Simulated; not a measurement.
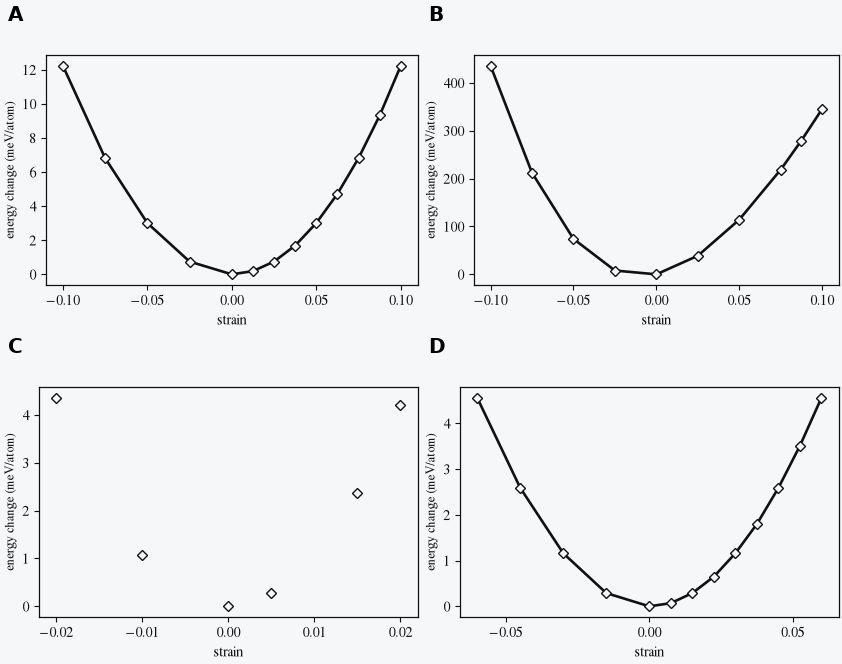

Each panel shows the energy change against strain for one of these solids: Ba, Cmmm (No. 65), 81.3 Å³/atom, strain pattern [0, 0, 0, 0, 0, 1]; CsI, Pm-3m (No. 221), 47.6 Å³/atom, strain pattern [0, 0, 0, 0, 0, 1]; Sr₂NCl, R-3m (No. 166), 22.8 Å³/atom, strain pattern [1, -1, 0, 0, 0, 0]; TiRh, P4/mmm (No. 123), 15.0 Å³/atom, strain pattern [1, 1, 0, 0, 0, 0].

Method: homogeneous strain of a crystal along one Voigt pattern with engineering shear, fractional coordinates fixed, by plane-wave density functional theory with PAW datasets, free energies less that of the undisturbed cell; scalar-relativistic. Level: r2SCAN, no spin polarisation.

Q: Which panel belongs to which solid?

A: A is CsI (energy change from 0.00 meV/atom to 12.24 meV/atom); B is TiRh (energy change from 0 meV/atom to 436 meV/atom); C is Sr₂NCl (energy change from 0.00 meV/atom to 4.36 meV/atom); D is Ba (energy change from 0.00 meV/atom to 4.56 meV/atom).

For Ba, limits of the calculation: reference crystal is not relaxed.

For CsI, limits of the calculation: reference crystal is not relaxed.

For Sr₂NCl, limits of the calculation: reference crystal is not relaxed.

For TiRh, limits of the calculation: reference crystal is not relaxed.

Cost: 34 of the runs behind this (r2SCAN single point) took 8.3 s to 2 min of wall time each (median 26 s), on one thread of Arm Neoverse V1 or Arm Neoverse V2. Launch command: `dft run input.yaml --threads 1 --pin off --max-ram 2560MiB --backend cpu --events-out ev --progress --plain --runs-dir out`. The hosts were shared with other jobs. The program was a development build.
